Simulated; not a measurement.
**Geometry relaxation, with input and output: Sn8CO16 (charge +3) (part 3 of 4)**

Sn8CO16 (defect cell, 25 atoms in the cell, total charge +3); DFT PBE, scalar-relativistic, plane waves, PAW, spin-polarised; cutoff 420 eV, 3×3×3 k-mesh, Gaussian smearing of 0.01 eV, collinear spins. The structure derives from a Materials Project entry. It belongs to a series of runs on one base structure; here: C interstitial, charge +3, atoms relaxed at the host's cell.

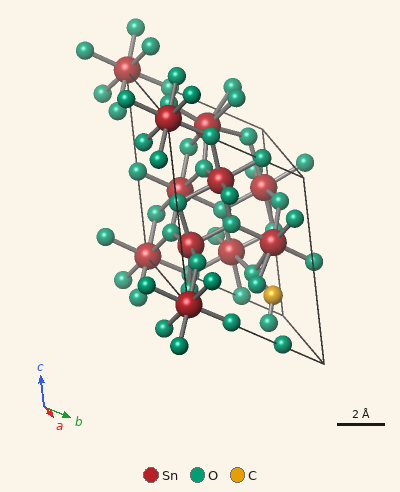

*The geometry at step 4 of the log (ball-and-stick view of the cell of the calculation, seen slightly off an axis; bonded neighbours outside the cell are drawn too).*

**Output, continued**
```
  k-point 13 ↓: bands = ["-14.2646", "-11.9090", "-11.8243", "-11.7162", "-11.6393", "-11.5427", "-11.4942", "-11.4261", "-11.3150", "-11.2646", "-11.1542", "-11.0780", "-11.0499", "-11.0166", "-10.9663", "-10.9485", "-10.9272", "-10.9086", "-10.8769", "-10.8527", "-10.8319", "-10.8086", "-10.7687", "-10.7503", "-10.7167", "-10.6982", "-10.6713", "-10.6692", "-10.6513", "-10.6440", "-10.6242", "-10.6057", "-10.5915", "-10.5825", "-10.5710", "-10.5470", "-10.5347", "-10.5213", "-10.5006", "-10.4239", "-10.3136", "-10.2801", "-10.2455", "-8.9124", "-8.6101", "-8.4397", "-8.2261", "-7.9294", "-7.8248", "-7.6345", "-7.2415", "-6.8563", "-6.6709", "-6.5376", "-6.4333", "-6.2273", "-0.3391", "0.8159", "1.2104", "1.6191", "1.9014", "2.2011", "2.3653", "2.7402", "3.0941", "3.2192", "3.3223", "3.8511", "4.1406", "4.3171", "4.4582", "4.5284", "4.8570", "5.0429", "5.2587", "5.3199", "5.3895", "5.7254", "5.8114", "6.1551", "6.3453", "6.4577", "6.5347", "6.7310", "6.9008", "6.9369", "6.9854", "7.2435", "7.3184", "7.3740", "7.4495", "7.5543", "7.6584", "7.7746", "7.8476", "7.9446", "8.0194", "8.0483", "8.2228", "8.3136", "8.4058", "8.4534", "8.5105", "8.6915", "11.9080", "12.2693", "12.7872", "12.9737", "13.4261", "13.6602", "14.1256", "14.4113", "14.6190", "15.9510", "16.0078", "16.2291", "16.3543", "16.6415", "16.8324", "17.1194", "17.5504", "17.6622", "17.9774", "18.3322", "18.5262", "18.7641", "19.0340", "19.2490", "19.3947", "19.6103"]
--- Relaxed structure (16 steps of the walk, 15 accepted, 0 SCFs on fresh bases) ---
  F+E_penalty+E_count = -57551.40920320 eV   max|allowed force component| = 5.411e-3 eV/Å
  atoms:
    - { symbol: Sn, position: [0.6875662821362319, 0.19320558545649524, 0.28210591454356826] }
    - { symbol: Sn, position: [0.8837829609851522, 0.3836474850240184, 0.7605484198805229] }
    - { symbol: Sn, position: [0.08807788974996279, 0.6192825146934311, 0.24863475496697493] }
    - { symbol: Sn, position: [0.36426620404527943, 0.868291267145061, 0.7334008886656005] }
    - { symbol: Sn, position: [0.5021453085768912, 0.45349266048218645, -0.017279322239509443] }
    - { symbol: Sn, position: [0.7663722801693098, 0.7780232242129219, 0.5171065961086684] }
    - { symbol: Sn, position: [-0.01570417343659625, 0.9958018559510874, -0.01288757157032284] }
    - { symbol: Sn, position: [0.25591858917291477, 0.2519137962573573, 0.512114255393991] }
    - { symbol: O, position: [0.4833465213477548, 0.170617946165434, 0.004137940950626535] }
    - { symbol: O, position: [0.7254728897567266, 0.4746847635051139, 0.5205994368600361] }
    - { symbol: O, position: [-0.03833840406395506, 0.6976119443691746, 0.003921010175347276] }
    - { symbol: O, position: [0.2137507756561124, 0.9390643955518443, 0.4923091045666713] }
    - { symbol: O, position: [0.34368848740532065, 0.029698592281377806, 0.2308346517910626] }
    - { symbol: O, position: [0.5721045278800508, 0.3451357442630441, 0.7449820637424013] }
    - { symbol: O, position: [0.7902649675896196, 0.579566092786982, 0.25226107511870716] }
    - { symbol: O, position: [0.07644121012760913, 0.8597971567679856, 0.7582069207269716] }
    - { symbol: O, position: [0.9613868349017214, 0.14484154890411222, 0.25213066722902455] }
    - { symbol: O, position: [0.18856019604447383, 0.3964271872945644, 0.7579683549669851] }
    - { symbol: O, position: [0.39687840442495936, 0.6937702635552063, 0.22852353346310492] }
    - { symbol: O, position: [0.6712298917194013, 0.9014935106588177, 0.7481476653358221] }
    - { symbol: O, position: [0.49332741943402236, 0.8022446717540629, 0.047453625860673865] }
    - { symbol: O, position: [0.7783819872851454, 0.07252685536709305, 0.4982217433448869] }
    - { symbol: O, position: [1.0290206171203868, 0.3103501323452741, 0.009127649204626487] }
    - { symbol: O, position: [0.2678449791320967, 0.5479491772216962, 0.491941798912007] }
    - { symbol: C, position: [0.40175395903940847, 0.8419361388856582, 0.16763198010155225] }
--- Löwdin populations: 25 sites ---
  site symbol       q [e]    m [muB]
     0     Sn     12.2534    -0.0000
     1     Sn     12.2300    -0.0000
     2     Sn     12.2483    -0.0000
     3     Sn     12.2410    -0.0000
     4     Sn     12.2263    -0.0000
     5     Sn     12.2550    -0.0000
     6     Sn     12.2311    -0.0000
     7     Sn     12.2241    -0.0000
     8      O      6.7256    -0.0000
     9      O      6.7222    -0.0000
    10      O      6.7553    -0.0000
    11      O      6.7471    -0.0000
    12      O      6.4178     0.0000
    13      O      6.7330    -0.0000
    14      O      6.7344    -0.0000
    15      O      6.7358    -0.0000
    16      O      6.7371     0.0000
    17      O      6.7456    -0.0000
    18      O      6.4124     0.0000
    19      O      6.7288    -0.0000
    20      O      6.4087    -0.0000
    21      O      6.7426    -0.0000
    22      O      6.7424    -0.0000
    23      O      6.7261    -0.0000
    24      C      3.2647     0.0000
  spilling = 0.004839 (of n_electrons = 209.000000)
```

**Trajectory as extended XYZ (Å, eV, eV/Å), 16 frames, from step=1 to step=16**
```
25
Lattice="-4.8265 4.8284 0.0000 -4.8265 -4.8284 0.0000 4.8265 0.0000 6.4763" Properties=species:S:1:pos:R:3:forces:R:3 step=1 energy=-57548.72869
Sn   -2.4010    2.2544    1.8806   -1.5228  -0.5112   0.6787
Sn   -2.4556    2.4067    4.9688   -0.1786  -0.5338   0.4401
Sn   -2.2746   -2.6017    1.6401    0.1093  -0.0462   0.2093
Sn   -2.4161   -2.4163    4.7770   -0.3116  -0.1793  -0.3377
Sn   -4.6390    0.4119   -0.1742    0.2641   0.8255   0.2614
Sn   -4.9464    0.0123    3.4146    0.2774   0.2868  -0.0288
Sn   -4.7954   -4.9334    0.0902    0.1711  -0.1246  -0.4423
Sn    0.0631   -0.1032    3.2303    0.5065  -0.2173   0.7182
O    -3.1176    1.6212    0.0426    0.3103   0.1508   0.2621
O    -3.3542    1.3377    3.3867    0.1633   0.1734  -0.0183
O    -3.2607   -3.5032    0.1137   -0.1061   0.0660  -0.6269
O    -3.3076   -3.3936    3.1954   -0.1059  -0.0750   0.1122
O    -0.9838    0.6943    1.7415   -0.5222   0.7479  -1.0641
O    -0.8500    1.0750    4.7470   -0.0280  -0.1108   0.0682
O    -5.5236    0.9386    1.6445    0.0893  -0.0951  -0.0721
O    -0.9020   -3.8326    5.0043   -0.0220   0.0652   0.1480
O    -3.8077    3.7799    1.6585   -0.0032   0.0366   0.0479
O     1.0362   -0.8344    4.8796   -0.1016  -0.0565   0.2148
O    -4.4302   -1.2527    1.2877   -1.3153  -0.9627   0.2181
O    -3.9129   -1.0005    4.8988    0.0137   0.0110   0.0132
O    -5.9914   -1.2265   -0.2290   -1.4571  -0.3201  -1.1888
O    -1.5478    3.4011    3.4180   -0.1081  -0.1087  -0.4096
O    -6.3261    3.2914    0.0940    0.0486   0.1907   0.0114
O    -1.5005   -1.5085    3.2239    0.1806   0.2006  -0.0746
C    -5.6118   -1.6857    0.8559    3.6480   0.5863   0.8595
25
Lattice="-4.8265 4.8284 0.0000 -4.8265 -4.8284 0.0000 4.8265 0.0000 6.4763" Properties=species:S:1:pos:R:3:forces:R:3 step=2 energy=-57549.12023
Sn   -2.4512    2.2564    1.8949   -0.9022   0.1506   0.2546
Sn   -2.4579    2.4064    4.9795   -0.0102  -0.1189   0.1360
Sn   -2.2738   -2.6066    1.6331    0.0226   0.0908   0.0792
Sn   -2.4278   -2.4209    4.7525   -0.0519  -0.0387  -0.1056
Sn   -4.6254    0.4198   -0.1382   -0.0493   0.2993  -0.2197
Sn   -4.9482    0.0217    3.4170   -0.0041   0.0139   0.0348
Sn   -4.7882   -4.9296    0.0551    0.0738  -0.1762   0.0157
Sn    0.0508   -0.0828    3.2364    0.2176  -0.1470   0.5225
O    -3.0980    1.6328    0.0455    0.0576   0.0868   0.1963
O    -3.3664    1.3494    3.4107    0.0821   0.0057  -0.1330
O    -3.2688   -3.4942    0.0818   -0.0237   0.0648  -0.1784
O    -3.3213   -3.3935    3.1835    0.0294  -0.0015   0.0777
O    -0.9808    0.7524    1.6848   -0.2336   0.5030  -0.3829
O    -0.8585    1.0593    4.7846   -0.0173  -0.0304  -0.0569
O    -5.5236    0.9361    1.6541    0.1722  -0.1366  -0.1416
O    -0.9065   -3.8166    5.0002    0.0151  -0.1104  -0.0524
O    -3.8280    3.8049    1.6572    0.0782  -0.0843  -0.0214
O     1.0091   -0.8415    4.9021   -0.0147   0.0313   0.1137
O    -4.4001   -1.2797    1.3319   -0.9383  -0.9241  -0.1339
O    -3.9095   -1.0024    4.8789   -0.0425   0.0064   0.0602
O    -5.9717   -1.2835   -0.2093   -0.6585  -0.6465   0.0021
O    -1.5624    3.4027    3.4005   -0.0472  -0.1137  -0.3925
O    -6.3317    3.3138    0.0958   -0.0001   0.0344   0.0373
O    -1.5023   -1.4911    3.2083    0.0042   0.0765  -0.0829
C    -5.5149   -1.7812    0.8498    2.2402   1.1647   0.3711
25
Lattice="-4.8265 4.8284 0.0000 -4.8265 -4.8284 0.0000 4.8265 0.0000 6.4763" Properties=species:S:1:pos:R:3:forces:R:3 step=3 energy=-57549.36873
Sn   -2.5527    2.2960    1.9043    0.0699   0.2121  -0.4678
Sn   -2.4650    2.4107    4.9757    0.0709   0.3004  -0.0734
Sn   -2.2546   -2.6200    1.6276   -0.0708   0.2097  -0.0894
Sn   -2.4331   -2.4279    4.7362    0.3414   0.1272   0.2404
Sn   -4.6252    0.4223   -0.1346   -0.1685  -0.3951  -0.4012
Sn   -4.9511    0.0022    3.4073   -0.0419  -0.1531   0.1874
Sn   -4.7921   -4.9219    0.0361   -0.2431   0.0684   0.2907
Sn    0.0312   -0.0463    3.2565   -0.2407   0.0442  -0.1061
O    -3.1104    1.6622    0.0524   -0.1504   0.0005  -0.0470
O    -3.3901    1.3508    3.4176   -0.0520  -0.1326   0.0248
O    -3.2800   -3.4743    0.0467   -0.0013  -0.1513   0.2604
O    -3.3161   -3.3968    3.1801    0.0872  -0.0354  -0.0110
O    -0.9752    0.8922    1.6331    0.2793  -0.0014   0.1066
O    -0.8873    1.0479    4.8047    0.0282   0.0130  -0.1152
O    -5.5044    0.9055    1.6404   -0.0562   0.0201  -0.0009
O    -0.9259   -3.8410    4.9796   -0.0667  -0.0906  -0.1533
O    -3.8693    3.8511    1.6651    0.0379  -0.0872  -0.0801
O     0.9851   -0.8454    4.9190    0.0763   0.1233  -0.1541
O    -4.2900   -1.3248    1.3678   -0.2277  -0.1096   0.0743
O    -3.9208   -1.0175    4.8767   -0.0245  -0.0152  -0.0413
O    -5.9260   -1.4021   -0.1426    0.3294  -0.3296   0.9797
O    -1.5892    3.3950    3.3436    0.0897   0.0255   0.1028
O    -6.3429    3.3344    0.0966    0.0410  -0.0926   0.0148
O    -1.5134   -1.4608    3.1919   -0.0898  -0.0858   0.0081
C    -5.3583   -1.8594    0.9085   -0.0185   0.5353  -0.5490
25
Lattice="-4.8265 4.8284 0.0000 -4.8265 -4.8284 0.0000 4.8265 0.0000 6.4763" Properties=species:S:1:pos:R:3:forces:R:3 step=4 energy=-57549.32399 accepted=F
Sn   -2.5806    2.3047    1.8380   -0.7230   0.0605   0.3458
Sn   -2.4979    2.4251    4.9414    0.0711  -0.0866   0.0438
Sn   -2.3054   -2.5550    1.6253    0.7874  -0.7334   0.2323
Sn   -2.3500   -2.3886    4.7814   -0.6639  -0.4926  -0.5464
Sn   -4.7072    0.3594   -0.1783    0.0368   0.9836  -0.0779
Sn   -4.9314   -0.0491    3.3682   -0.1684   0.4998   0.2485
Sn   -4.8287   -4.8946    0.0245    0.2114  -0.4447  -0.3474
Sn    0.0212   -0.0005    3.2120    0.3628  -0.0745   0.3389
O    -3.1887    1.6325    0.0166    0.3752   0.1304   0.0866
O    -3.4037    1.3411    3.3711    0.0922   0.0271  -0.1196
O    -3.2778   -3.4773    0.0468   -0.2397   0.1715   0.0693
O    -3.2521   -3.4031    3.2243   -0.1689  -0.0446  -0.0923
O    -0.9208    0.9709    1.6202   -0.0044   0.1328  -0.2622
O    -0.9425    1.0309    4.7593    0.0484  -0.1120   0.1009
O    -5.5616    0.9135    1.6183    0.1995  -0.2739  -0.1793
O    -0.9236   -3.8780    4.9318   -0.1074   0.2199   0.2570
O    -3.8904    3.8591    1.6275    0.0223   0.0111   0.0190
O     0.9607   -0.8386    4.8689   -0.0854  -0.0643   0.0760
O    -4.2122   -1.3060    1.5414   -0.1219   0.0501  -0.4847
O    -3.9042   -1.0173    4.8832    0.0613  -0.0245   0.0348
O    -5.8395   -1.4825    0.0188    0.1353  -0.0807   0.0900
O    -1.6036    3.3796    3.3224    0.0054  -0.0311  -0.1477
O    -6.3608    3.3349    0.0712    0.0339   0.1804   0.0069
O    -1.5032   -1.4437    3.1875    0.1049   0.2354   0.0403
C    -5.2528   -1.8853    1.0684   -0.2660  -0.2407   0.2670
25
Lattice="-4.8265 4.8284 0.0000 -4.8265 -4.8284 0.0000 4.8265 0.0000 6.4763" Properties=species:S:1:pos:R:3:forces:R:3 step=5 energy=-57549.46500
Sn   -2.5760    2.3061    1.8751   -0.0962   0.0497  -0.0123
Sn   -2.4768    2.4220    4.9669   -0.0265   0.0718  -0.0657
Sn   -2.2552   -2.6088    1.6291    0.0150  -0.0831  -0.0135
Sn   -2.4070   -2.4180    4.7480   -0.0339  -0.0164   0.0032
Sn   -4.6587    0.4031   -0.1696   -0.0529  -0.0969  -0.0069
Sn   -4.9480   -0.0126    3.4044   -0.0019  -0.0267  -0.0656
Sn   -4.8101   -4.9156    0.0323   -0.0034   0.0088   0.0733
Sn    0.0226   -0.0268    3.2345   -0.0392   0.0457  -0.0547
O    -3.1419    1.6552    0.0356   -0.0254  -0.0123  -0.0118
O    -3.3931    1.3455    3.4024   -0.0142  -0.0419  -0.0202
O    -3.2851   -3.4748    0.0574    0.0208   0.0228   0.0025
O    -3.2891   -3.4089    3.1898    0.0673   0.0185   0.0461
O    -0.9382    0.9465    1.6203    0.0890  -0.0026  -0.0012
O    -0.9114    1.0452    4.7755    0.0036  -0.0255  -0.0090
O    -5.5138    0.8917    1.6256   -0.0752   0.0881  -0.0041
O    -0.9373   -3.8560    4.9701    0.0034  -0.0168  -0.0458
O    -3.8827    3.8546    1.6477    0.0036  -0.0496  -0.0012
O     0.9797   -0.8360    4.8886   -0.0130   0.0159   0.0011
O    -4.2570   -1.3136    1.4347   -0.0143  -0.1102  -0.0182
O    -3.9186   -1.0229    4.8805   -0.0063   0.0173  -0.0030
O    -5.8983   -1.4390   -0.0572    0.0803  -0.0601   0.1684
O    -1.5934    3.3883    3.3349    0.0175   0.0021   0.0264
O    -6.3426    3.3291    0.0920    0.0094  -0.0059  -0.0289
O    -1.5121   -1.4528    3.1908   -0.0010   0.0119   0.0160
C    -5.3129   -1.8694    0.9810    0.0936   0.1953   0.0251
25
Lattice="-4.8265 4.8284 0.0000 -4.8265 -4.8284 0.0000 4.8265 0.0000 6.4763" Properties=species:S:1:pos:R:3:forces:R:3 step=6 energy=-57549.48130
Sn   -2.6092    2.3130    1.8584    0.0572   0.0726   0.0394
Sn   -2.4870    2.4287    4.9538   -0.0055   0.0487  -0.0032
Sn   -2.2565   -2.6089    1.6216    0.0605  -0.0029  -0.0577
Sn   -2.4138   -2.4219    4.7388    0.0368   0.0383   0.0342
Sn   -4.6737    0.3910   -0.1810   -0.0435  -0.1603   0.0267
Sn   -4.9502   -0.0165    3.3928    0.0328  -0.0162  -0.0536
Sn   -4.8189   -4.9036    0.0201   -0.0016  -0.0232   0.0261
Sn    0.0092   -0.0155    3.2242   -0.0032  -0.0029  -0.0012
O    -3.1440    1.6384    0.0227   -0.0069   0.0120  -0.0138
O    -3.3848    1.3300    3.3892   -0.0478  -0.0288  -0.0018
O    -3.2907   -3.4652    0.0495    0.0161  -0.0104   0.0057
O    -3.2738   -3.4284    3.1886    0.0274  -0.0161   0.0100
O    -0.9116    0.9937    1.6098    0.0332   0.1018  -0.0674
O    -0.9279    1.0397    4.7700    0.0074  -0.0017  -0.0134
O    -5.5160    0.8943    1.6128   -0.0137   0.0448   0.0221
O    -0.9321   -3.8461    4.9553   -0.0074  -0.0002  -0.0226
O    -3.9097    3.8533    1.6355    0.0175  -0.0275  -0.0023
O     0.9599   -0.8419    4.8756   -0.0063   0.0141  -0.0193
O    -4.2090   -1.3182    1.5056    0.1028   0.0665   0.1325
O    -3.9210   -1.0223    4.8757   -0.0082  -0.0035   0.0201
O    -5.8418   -1.4771    0.0149   -0.1949  -0.0337  -0.0157
O    -1.6127    3.3975    3.3206   -0.0025  -0.0119   0.0534
O    -6.3497    3.3379    0.0792    0.0058   0.0029   0.0063
O    -1.5187   -1.4477    3.1840    0.0016   0.0045   0.0202
C    -5.2732   -1.8722    1.0728   -0.0577  -0.0667  -0.1246
25
Lattice="-4.8265 4.8284 0.0000 -4.8265 -4.8284 0.0000 4.8265 0.0000 6.4763" Properties=species:S:1:pos:R:3:forces:R:3 step=7 energy=-57549.48888
Sn   -2.6141    2.3172    1.8600   -0.0255   0.0012  -0.0322
Sn   -2.4897    2.4329    4.9525    0.0098   0.0177   0.0136
Sn   -2.2490   -2.6065    1.6193    0.0355   0.0241   0.0204
Sn   -2.4112   -2.4224    4.7416    0.0099  -0.0202   0.0311
Sn   -4.6841    0.3791   -0.1809    0.0692  -0.0133  -0.0060
Sn   -4.9466   -0.0211    3.3880    0.0022   0.0124   0.0245
Sn   -4.8156   -4.9023    0.0180    0.0082  -0.0367  -0.0744
Sn    0.0086   -0.0078    3.2196    0.0141  -0.0086   0.0692
O    -3.1521    1.6338    0.0238   -0.0125  -0.0115  -0.0095
O    -3.3874    1.3284    3.3886    0.0105   0.0025  -0.0115
O    -3.2855   -3.4645    0.0488   -0.0014  -0.0098   0.0110
O    -3.2603   -3.4337    3.1889   -0.0288  -0.0227  -0.0171
O    -0.8985    1.0152    1.5993    0.0415   0.1038  -0.0428
O    -0.9326    1.0376    4.7690    0.0054   0.0163  -0.0247
O    -5.5130    0.8976    1.6131   -0.0010   0.0055   0.0194
O    -0.9298   -3.8484    4.9502   -0.0010   0.0136   0.0216
O    -3.9116    3.8538    1.6346   -0.0218   0.0252   0.0015
O     0.9501   -0.8447    4.8716    0.0068  -0.0284   0.0108
O    -4.2055   -1.3202    1.5102    0.0020  -0.0007  -0.0121
O    -3.9205   -1.0249    4.8759    0.0005  -0.0001  -0.0004
O    -5.8611   -1.4811    0.0340   -0.0434  -0.0135  -0.0490
O    -1.6127    3.3970    3.3228   -0.0124  -0.0222   0.0125
O    -6.3475    3.3421    0.0763   -0.0174   0.0048   0.0253
O    -1.5174   -1.4434    3.1866   -0.0020   0.0162  -0.0326
C    -5.2697   -1.8817    1.0787   -0.0484  -0.0557   0.0515
```

Timing: the PBE relaxation behind this (25 atoms in its input) took 19 min on 4 threads of Arm Neoverse V1, with a peak memory of 1.7 GiB. The command was `dft run input.yaml --threads 4 --pin off --max-ram 10240MiB --backend cpu --events-out ev --progress --plain --runs-dir out`. The machine was shared with other jobs. The program was a development build.
